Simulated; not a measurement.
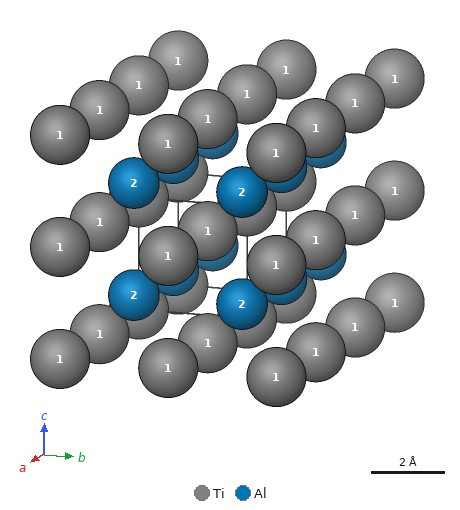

The starting point is a symmetric starting cell of TiAl. Style: spheres-only. Shown: the cell of the calculation, repeated 3 × 2 × 2 with one cell outlined, slightly off an axis.

All numbers below come from DFT PBE, scalar-relativistic, plane waves, PAW. (plane-wave cutoff 420 eV; k-point mesh 12 × 12 × 12; occupations gaussian; smearing width 0.1 eV; no spin polarisation)

Change: The cell is strained by +3.6 % along b and +2.1 % across it (volume +7.9 %), the atoms keeping their fractional coordinates. No relaxation follows. The starting cell wasn't computed here and needn't be at equilibrium, so the pressure needn't be due to the change alone.

**What is the effect?**

The pressure is −6.7 GPa (not all of it need come from the change, since the unchanged cell can be under pressure at this level too). The principal stresses (compression positive) are −6.1 GPa along b and −7.0 GPa across it. All forces vanish by symmetry. Some distances before and after: Al–Ti 2.753 → 2.824 Å. The space group (tolerance 0.01 Å) goes from Pm-3m (No. 221) to P4/mmm (No. 123).

Drawn alike, the variant:

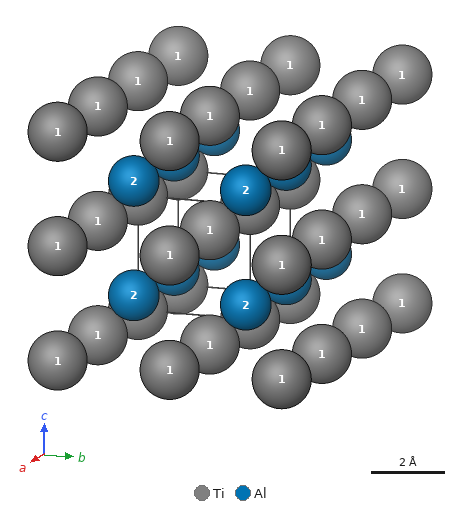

The PBE single point behind this (2 atoms in its input) needed 3.6 s of wall time on one thread (processor not recorded). Launch command: `dft run input.yaml --threads 1 --pin off --max-ram 1331MiB --backend cpu --events-out ev --progress --plain --runs-dir out`. The program was a development build.
